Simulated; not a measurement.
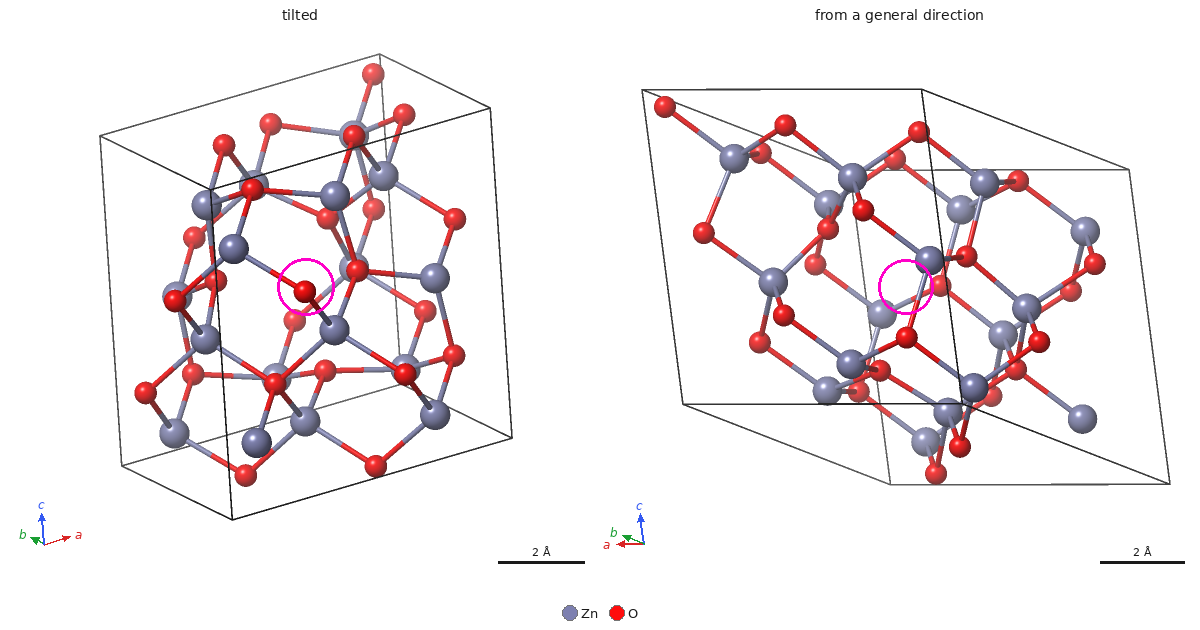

Drawn in the ball-and-stick manner and seen slightly off an axis and from a general direction. The frame is the supercell; atoms at its boundary are shown with their periodic copies. The host is ZnO, in a cell of 36 sites, and the cell carries a charge of -1. A ring marks the defect's site.

**What imperfection does the supercell contain?**

A zinc vacancy. Around the empty site lie four O at about 2.2 to 2.3 Å.

Computational set-up: unnamed code, DFT PBE, scalar-relativistic, plane waves, PAW, a kinetic-energy cutoff of 420 eV, a 2×2×2 sampling of the Brillouin zone, Gaussian smearing of 0.02 eV, collinear spins.

**Is a magnetic moment found?**

Yes, a net moment of 1.0 μB per cell in this solution.

The atoms were relaxed in the host's cell with DFT PBE, scalar-relativistic, plane waves, PAW.

The PBE relaxation behind this (35 atoms in its input) took 2.7 min of wall time on 8 threads of Arm Neoverse V1, with a peak memory of 3.2 GiB. The machine was shared with other jobs. The program was a development build.
